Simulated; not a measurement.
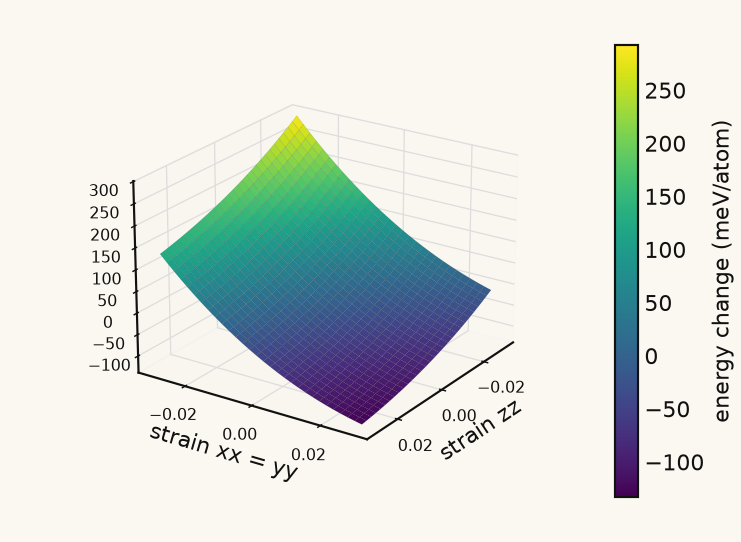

The picture above shows the map of the energy change over strain zz and strain xx = yy.

How it was computed, with an electronic-structure code: biaxial strain in the xy plane and strain along z of a crystal, fractional coordinates fixed, by plane-wave density functional theory with PAW datasets, free energies less that of the undisturbed cell, pressure positive in compression. Level: PBE, no spin polarisation.

### For which of these solids was it computed?
A. CaO, Fm-3m (No. 225), 14.7 Å³/atom
B. CsSnI₃, Pm-3m (No. 221), 47.8 Å³/atom
C. HfB, Fm-3m (No. 225), 12.3 Å³/atom

C, HfB: energy change from −133 meV/atom to 293 meV/atom. The others give: CaO, energy change from −7.57 meV/atom to 63.22 meV/atom; CsSnI₃, energy change from −3.58 meV/atom to 41.33 meV/atom.

For CaO, limits of the calculation: reference crystal is not relaxed.

For CsSnI₃, limits of the calculation: gap closes along the scan on a mesh chosen for the insulator; narrow smearing for a metal; reference crystal is not relaxed.

For HfB, limits of the calculation: reference crystal is not relaxed.

Timing: 75 of the runs behind this (PBE single point; inputs of 2 to 5 atoms) took 0.64 to 43 s of wall time each (median 19 s), on one thread of various Arm Neoverse processors. The hosts were shared, and the program was a development build.
